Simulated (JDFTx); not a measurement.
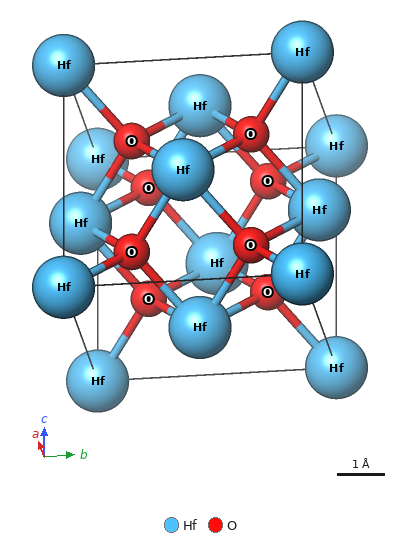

Fig. 1: The structure (ball-and-stick view of the cell 4 times as large as that of the calculation, set on its symmetry axes, seen at an oblique angle).

**Single-point calculation at one volume of an equation of state, with input and output: HfO₂**

- system: HfO₂ (Fm-3m, 3 atoms in the cell)
- method: Kohn-Sham DFT of a periodic cell, PBE, PseudoDojo-SR-PBE-0.5-standard, no spin polarisation (JDFTx 1.7.0 (patched build))

The structure derives from an entry of the Crystallography Open Database. It belongs to a series of runs on one base structure; here: volume scaled by 1.02.

The program's output
```
*************** JDFTx 1.7.0 (patched build) ***************

Input parsed successfully to the following command list (including defaults):
[... the input with its defaults ...]

---------- Setting up symmetries ----------

Found 48 point-group symmetries of the bravais lattice
Found 48 space-group symmetries with basis
Applied RMS atom displacement 0 bohrs to make symmetries exact.

---------- Initializing the Grid ----------
R =
[            0      4.86498      4.86498  ]
[      4.86498            0      4.86498  ]
[      4.86498      4.86498            0  ]
unit cell volume = 230.289
G =
[  -0.645756   0.645756   0.645756  ]
[   0.645756  -0.645756   0.645756  ]
[   0.645756   0.645756  -0.645756  ]
Minimum fftbox size, Smin = [  44  44  44  ]
Chosen fftbox size, S = [  48  48  48  ]

---------- Exchange Correlation functional ----------
Initalized PBE GGA exchange.
Initalized PBE GGA correlation.

---------- Setting up pseudopotentials ----------
Width of ionic core gaussian charges (only for fluid interactions / plotting) set to 0

Reading pseudopotential file 'pseudo/Hf.upf':
  'Hf' pseudopotential, 'PBE' functional
  Generated using ONCVPSP code by D. R. Hamann
  12 valence electrons, 4 orbitals, 8 projectors, 1001 radial grid points, with lMax = 3
    5S    l: 0   occupation:  2.0   eigenvalue: -2.462799
    5P    l: 1   occupation:  6.0   eigenvalue: -1.307320
    5D    l: 2   occupation:  2.0   eigenvalue: -0.098817
    6S    l: 0   occupation:  2.0   eigenvalue: -0.187732
  Core radius for overlap checks: 2.38 bohrs.

Reading pseudopotential file 'pseudo/O.upf':
  'O' pseudopotential, 'PBE' functional
  Generated using ONCVPSP code by D. R. Hamann
  6 valence electrons, 2 orbitals, 5 projectors, 936 radial grid points, with lMax = 2
    2S    l: 0   occupation:  2.0   eigenvalue: -0.880572
    2P    l: 1   occupation:  4.0   eigenvalue: -0.331869
  Core radius for overlap checks: 1.39 bohrs.

Initialized 2 species with 3 total atoms.

Folded 1 k-points by 9x9x9 to 729 k-points.

---------- Setting up k-points, bands, fillings ----------
Reduced to 35 k-points under symmetry.
Computing the number of bands and number of electrons
Calculating initial fillings.
nElectrons:  24.000000   nBands: 18   nStates: 35

----- Setting up reduced wavefunction bases (one per k-point) -----
average nbasis = 2994.292 , ideal nbasis = 2993.930

---------- Setting up ewald sum ----------
Optimum gaussian width for ewald sums = 2.065206 bohr.
Real space sum over 1331 unit cells with max indices [  5  5  5  ]
Reciprocal space sum over 3375 terms with max indices [  7  7  7  ]

---------- Allocating electronic variables ----------
Initializing wave functions:  linear combination of atomic orbitals
Hf pseudo-atom occupations:   s ( 2 2 )  p ( 6 )  d ( 2 )
O pseudo-atom occupations:   s ( 2 )  p ( 4 )
	FillingsUpdate:  mu: +0.611562610  nElectrons: 24.000000
LCAOMinimize: Iter:   0  F: -81.9239669738591232  |grad|_K:  9.725e-03  alpha:  1.000e+00
	FillingsUpdate:  mu: +0.579793066  nElectrons: 24.000000
LCAOMinimize: Iter:   1  F: -82.0567869991505461  |grad|_K:  7.895e-03  alpha:  1.167e-01  linmin: -2.870e-01  cgtest:  9.130e-01
LCAOMinimize: Encountered beta<0, resetting CG.
[... 18 lines of inner loops ...]
LCAOMinimize: Iter:   7  F: -82.2367507998019676  |grad|_K:  8.030e-07  alpha:  8.806e-01  linmin:  1.016e-04  cgtest: -3.765e-04
	FillingsUpdate:  mu: +0.520961047  nElectrons: 24.000000
LCAOMinimize: Iter:   8  F: -82.2367508011621453  |grad|_K:  1.908e-08  alpha:  3.338e-01  linmin:  1.834e-03  cgtest:  2.685e-03
LCAOMinimize: Converged (|Delta F|<1.000000e-06 for 2 iters).

-------- Electronic minimization -----------
Will mix electronic density at each iteration.
	FillingsUpdate:  mu: +0.520961047  nElectrons: 24.000000
	FillingsUpdate:  mu: +0.509286278  nElectrons: 24.000000
SCF: Cycle:  0   F: -82.313179109865814   dF: -7.643e-02   |Residual|: 1.981e-01   |deigs|: 1.504e-02
	FillingsUpdate:  mu: +0.468110644  nElectrons: 24.000000
SCF: Cycle:  1   F: -82.340622704620841   dF: -2.744e-02   |Residual|: 3.769e-02   |deigs|: 2.304e-02
	FillingsUpdate:  mu: +0.475305877  nElectrons: 24.000000
SCF: Cycle:  2   F: -82.342263836924943   dF: -1.641e-03   |Residual|: 1.984e-02   |deigs|: 5.853e-03
	FillingsUpdate:  mu: +0.475868593  nElectrons: 24.000000
SCF: Cycle:  3   F: -82.342308266564146   dF: -4.443e-05   |Residual|: 3.489e-03   |deigs|: 2.257e-03
	FillingsUpdate:  mu: +0.475259020  nElectrons: 24.000000
SCF: Cycle:  4   F: -82.342310996129612   dF: -2.730e-06   |Residual|: 2.360e-03   |deigs|: 6.741e-04
	FillingsUpdate:  mu: +0.475872415  nElectrons: 24.000000
SCF: Cycle:  5   F: -82.342316028792567   dF: -5.033e-06   |Residual|: 3.771e-04   |deigs|: 3.931e-04
	FillingsUpdate:  mu: +0.475871238  nElectrons: 24.000000
SCF: Cycle:  6   F: -82.342316141274637   dF: -1.125e-07   |Residual|: 2.435e-04   |deigs|: 8.369e-05
	FillingsUpdate:  mu: +0.475840851  nElectrons: 24.000000
SCF: Cycle:  7   F: -82.342316195317466   dF: -5.404e-08   |Residual|: 7.448e-05   |deigs|: 6.026e-05
	FillingsUpdate:  mu: +0.475830141  nElectrons: 24.000000
SCF: Cycle:  8   F: -82.342316202749060   dF: -7.432e-09   |Residual|: 2.036e-05   |deigs|: 6.452e-05
	FillingsUpdate:  mu: +0.475826379  nElectrons: 24.000000
SCF: Cycle:  9   F: -82.342316203607425   dF: -8.584e-10   |Residual|: 1.187e-05   |deigs|: 5.371e-05
SCF: Converged (|Delta E|<1.000000e-08 for 2 iters).

Setting wave functions to eigenvectors of Hamiltonian

# Stress tensor in Cartesian coordinates [Eh/a0^3]:
[  0.000313144            0            0  ]
[            0  0.000313144            0  ]
[            0            0  0.000313144  ]

# Ionic positions in lattice coordinates:
ion Hf   0.000000000000000   0.000000000000000   0.000000000000000 1
ion O   0.750000000000000   0.750000000000000   0.750000000000000 1
ion O   0.250000000000000   0.250000000000000   0.250000000000000 1

# Forces in Cartesian coordinates:
force Hf   0.000000000000000  -0.000000000000000  -0.000000000000000 1
force O   0.000000000000000  -0.000000000000000   0.000000000000000 1
force O   0.000000000000000   0.000000000000000  -0.000000000000000 1

# Energy components:
   Eewald =      -66.7910255517676603
       EH =       14.2161941543876189
     Eloc =      -48.5506177374231882
      Enl =       -2.4294388770793134
      Exc =      -22.6709441862719352
 Exc_core =        7.3619518484691557
       KE =       36.5215641460778997
-------------------------------------
     Etot =      -82.3423162036074245
       TS =        0.0000000000000021
-------------------------------------
        F =      -82.3423162036074245

IonicMinimize: Iter:   0  F: -82.342316203607425  |grad|_K:  2.961e-36
IonicMinimize: Converged (|grad|_K<1.000000e-04).

#--- Lowdin population analysis ---
# oxidation-state Hf +1.482
# oxidation-state O -0.694 -0.694

Dumping 'run.eigStats' ...
	eMin: -1.828495 at state 0 ( [ +0.000000 +0.000000 +0.000000 ] spin 0 )
	HOMO: +0.425203 at state 24 ( [ +0.000000 +0.444444 -0.444444 ] spin 0 )
	mu  : +0.475826
	LUMO: +0.565439 at state 23 ( [ +0.000000 +0.444444 +0.444444 ] spin 0 )
	eMax: +0.907035 at state 24 ( [ +0.000000 +0.444444 -0.444444 ] spin 0 )
	HOMO-LUMO gap: +0.140236
	Optical gap  : +0.144263 at state 24 ( [ +0.000000 +0.444444 -0.444444 ] spin 0 )
Done!
```

This output came from the following input.

Input file
```
lattice \
    0.0000000000     4.8649819506     4.8649819506 \
    4.8649819506     0.0000000000     4.8649819506 \
    4.8649819506     4.8649819506     0.0000000000
coords-type Lattice
ion Hf     0.0000000000     0.0000000000     0.0000000000 1
ion O      0.7500000000     0.7500000000     0.7500000000 1
ion O      0.2500000000     0.2500000000     0.2500000000 1

ion-species pseudo/Hf.upf
ion-species pseudo/O.upf
elec-cutoff 42
elec-ex-corr gga-PBE
kpoint-folding 9 9 9
elec-smearing Fermi 0.0018374661
elec-n-bands 18
electronic-SCF nIterations 100 energyDiffThreshold 1e-08
electronic-minimize nIterations 30 energyDiffThreshold 1e-7
forces-output-coords Cartesian

dump-name run.$VAR
dump End Ecomponents EigStats BandEigs Kpoints Forces Stress
```

Launch command:
```bash
jdftx -c 1 -i HfO2.in -o HfO2.out
```

Summary

| quantity | value |
| --- | --- |
| outcome | converged |
| space group (tolerance 0.01 Å) | Fm-3m (225) |
| electrons treated | 24 |
| free energy | −2240.6486 eV |
| gap on the k-point mesh | 3.82 eV |
| pressure | −9.21 GPa |
| largest force (length of the vector) | under 0.001 eV/Å |
| hardware | 1 thread of Arm Neoverse V1, 24 GiB of memory available, shared host |
| wall time | 2.3 min |
| peak memory | 0.17 GiB |

Points of doubt noted for this run: empty levels loose. Spin–orbit coupling is left out, which matters for Hf. The cell is under a tension of 9.2 GPa at this level, so it is not at its volume of zero pressure.
